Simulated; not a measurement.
A periodic structure is given below.

```
Hf
1.0
     2.88839    0.00000    0.00000
     0.00000    2.88839    0.00000
     0.00000    0.00000    4.61760
Hf
2
Direct
  0.00000 0.00000 0.00000
  0.50000 0.50000 0.50000
```

### Work out the structure from the coordinates.

The element is hafnium. Space group: I4/mmm (No. 139). Lattice: body-centred tetragonal. The cell holds two atoms. Each Hf is bonded to twelve Hf in a distorted cuboctahedral arrangement at 2.89 to 3.08 Å. The bonds build a three-dimensional framework.

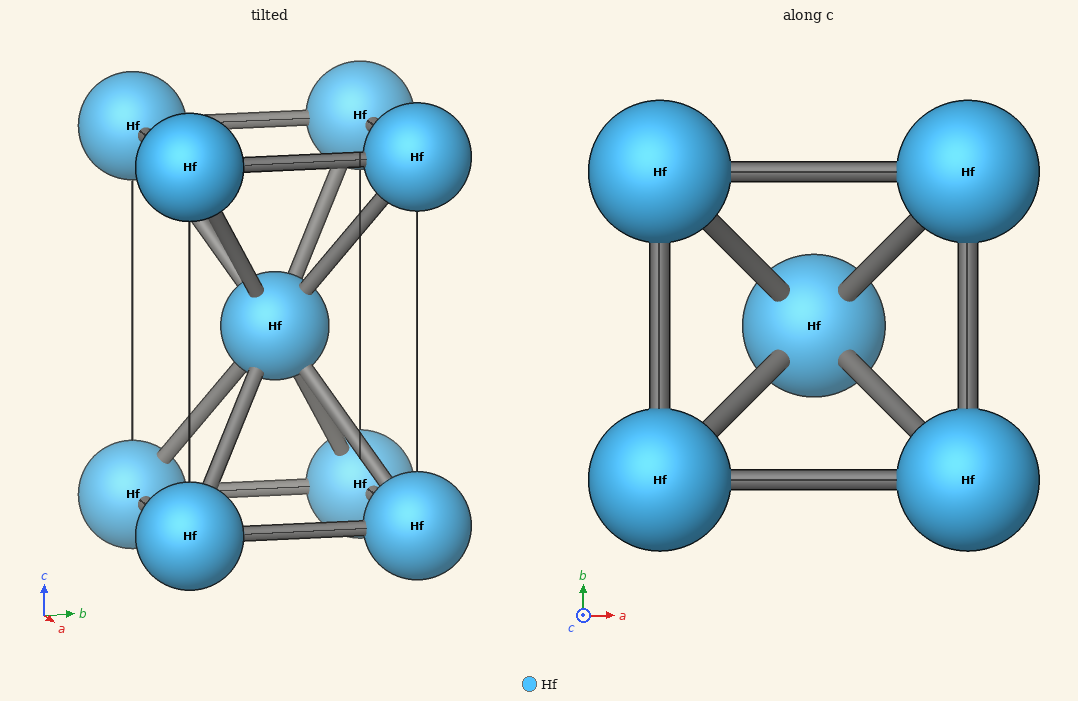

The crystal in a ball-and-stick representation, seen slightly off an axis and along the c axis. Thin lines show the conventional unit cell, with boundary atoms drawn in all their periodic places.

Its origin is a structure as deposited in the Crystallography Open Database. The cell was then strained or its atoms displaced on purpose. An electronic-structure calculation with the program was run on it.

At this level of theory the run's own cell isn't at rest (compressed, at 20 GPa), so its distances can differ from those at equilibrium, the more so the softer the solid.

Timing: the r2SCAN single point behind this needed 26 s on one thread of Arm Neoverse V1, with a peak memory of 0.49 GiB. The command was `dft run input.yaml --threads 1 --pin off --max-ram 2560MiB --backend cpu --events-out ev --progress --plain --runs-dir out`. The host was shared with other jobs. The program was a development build.
